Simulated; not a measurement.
This input was run:

```
crystal:
  lattice:
    - [5.6574267962, 0.0, 0.0]
    - [-2.8287133981, 4.8994753256, 0.0]
    - [0.0, 0.0, 21.774087045]
  atoms:
    - { symbol: F, position: [0.1666666667, 0.3333333333, 0.3674092045] }
    - { symbol: F, position: [0.1666666667, 0.8333333333, 0.3674092045] }
    - { symbol: F, position: [0.6666666667, 0.3333333333, 0.3674092045] }
    - { symbol: F, position: [0.6666666667, 0.8333333333, 0.3674092045] }
    - { symbol: Li, position: [0.3333333333, 0.1666666667, 0.4204455227] }
    - { symbol: Li, position: [0.3333333333, 0.6666666667, 0.4204455227] }
    - { symbol: Li, position: [0.8333333333, 0.1666666667, 0.4204455227] }
    - { symbol: Li, position: [0.8333333333, 0.6666666667, 0.4204455227] }
    - { symbol: F, position: [0.5, 0.5, 0.4734818409] }
    - { symbol: F, position: [0.5, 0.0, 0.4734818409] }
    - { symbol: F, position: [0.0, 0.5, 0.4734818409] }
    - { symbol: F, position: [0.0, 0.0, 0.4734818409] }
    - { symbol: Li, position: [0.6666666667, 0.3333333333, 0.5265181591] }
    - { symbol: Li, position: [0.6666666667, 0.8333333333, 0.5265181591] }
    - { symbol: Li, position: [0.1666666667, 0.3333333333, 0.5265181591] }
    - { symbol: Li, position: [0.1666666667, 0.8333333333, 0.5265181591] }
    - { symbol: F, position: [0.8333333333, 0.6666666667, 0.5795544773] }
    - { symbol: F, position: [0.8333333333, 0.1666666667, 0.5795544773] }
    - { symbol: F, position: [0.3333333333, 0.6666666667, 0.5795544773] }
    - { symbol: F, position: [0.3333333333, 0.1666666667, 0.5795544773] }
    - { symbol: Li, position: [0.0, 0.5, 0.6325907955] }
    - { symbol: Li, position: [0.0, 0.0, 0.6325907955] }
    - { symbol: Li, position: [0.5, 0.5, 0.6325907955] }
    - { symbol: Li, position: [0.5, 0.0, 0.6325907955] }
basis:
  ecutwfc: 420
kpoints:
  mp_grid: { grid: [3, 3, 1] }
hamiltonian:
  xc: pbe
  dispersion: d3bj
scf:
  occupations: { method: gaussian, width: 0.05 }
output:
  forces: true
  eigenvalues: true
  write_density: true
  write_potential: true
  elf: true
  volumetric_format: npy
relax:
  adjacent_minimum: "off"
  f_tol: 0.03
  max_steps: 70
  constraints: [{ sites: [0, 1, 2, 3, 4, 5, 6, 7, 8, 9, 10, 11] }]
efield:
  axis: 3
  dipole_correction: true
  ramp_width: 0.04
```

Run as:
```bash
dft run input.yaml --threads 2 --pin off --max-ram 5120MiB --backend cpu --events-out ev --progress --plain --runs-dir out
```

What does the potential across the slab give for the work function?

The work function is 4.16 eV at the right face and 11.05 eV at the left. The vacuum level is 6.89 eV higher at the left than at the right, so the slab carries a dipole along its normal; the ramp in the vacuum, at or near the edge of the plot, is the dipole correction that keeps each side flat. The outermost atoms are 5.6 Å apart, which leaves 16.2 Å of vacuum in a cell 21.8 Å high.

The run may have settled in a state above the lowest, so this need not be the ground state.

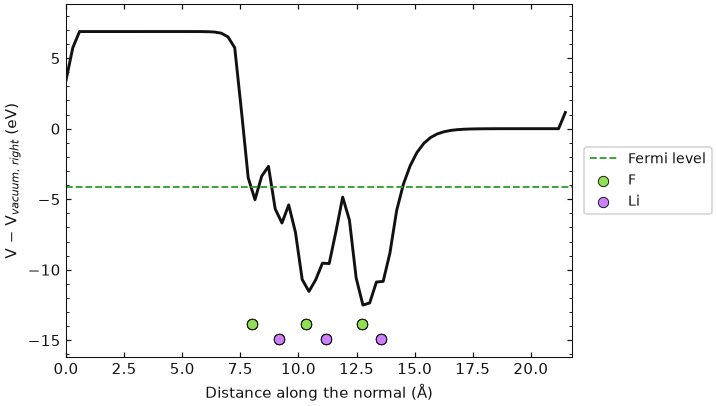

Plane-averaged electrostatic potential energy of an electron across the slab; circles at the bottom mark the heights of the atoms (positions after relaxation).

Time and hardware: a run of the PBE+D3(BJ) relaxation behind this (24 atoms in its input) took 71 s of wall time on 2 threads of Intel Xeon Platinum 8488C (Sapphire Rapids), with a peak memory of 0.96 GiB. The host was shared, so the time is rough. The program was a development build.
